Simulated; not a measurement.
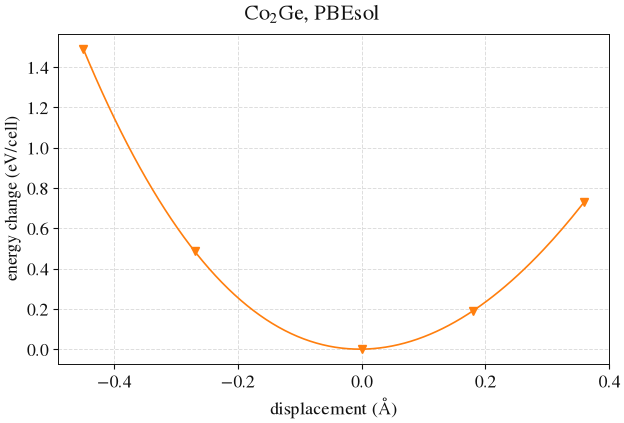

The figure shows the energy change against displacement for Co₂Ge, space group P6_3/mmc (No. 194).

Starting cell:
```
CELL_PARAMETERS angstrom
3.94742 0.00000 0.00000
-1.97371 3.41856 0.00000
0.00000 0.00000 4.93151
ATOMIC_POSITIONS crystal
Co 0.66667 0.33333 0.25000
Co 0.00000 0.00000 0.50000
Co 0.00000 0.00000 0.00000
Co 0.33333 0.66667 0.75000
Ge 0.33333 0.66667 0.25000
Ge 0.66667 0.33333 0.75000
```

Calculation: one atom of a crystal moved along a line, all else fixed, by plane-wave density functional theory with PAW datasets, free energies less that of the undisturbed cell, pressure positive in compression; scalar-relativistic. Level: PBEsol, no spin polarisation.

wave cutoff 420 eV; k mesh 12×12×10; occupations Gaussian; smearing width 0.15 eV; k shift (0, 0, 0) (mesh steps); start relaxed; moved atom 1; direction (−0.7617, −0.4398, 0.4758) (Cartesian unit vector).

From this curve and the settings, what does the calculation give for the force along the direction (sum over moved atoms) and pressure at the same points?

The force along the direction (sum over moved atoms) falls from 7.6 eV/Å at displacement −0.45 Å to −3.9 eV/Å at 0.36 Å, and changes sign near 0.00 Å. The pressure goes from 11.3 GPa at displacement −0.45 Å to 6.2 GPa at 0.36 Å, not monotonically, with a low of 0.1 GPa at 0.00 Å.

```csv
displacement (Å),force along the direction (sum over moved atoms) (eV/Å),pressure (GPa)
-0.45,7.6,11.3
-0.27,3.8,4.0
0.00,0.0,0.1
0.18,-2.1,1.7
0.36,-3.9,6.2
```

Keep in mind: no spin polarisation, a magnetic state may lie lower.

Timing: 5 of the runs behind this (PBEsol single point; inputs of 6 atoms) took 11 to 69 s of wall time each (median 68 s), on one thread of Intel Xeon 6975P-C (Granite Rapids). Launch command: `dft run input.yaml --threads 1 --pin off --max-ram 2560MiB --backend cpu --events-out ev --progress --plain --runs-dir out`. The hosts were shared, so the times are rough. The program was a development build.
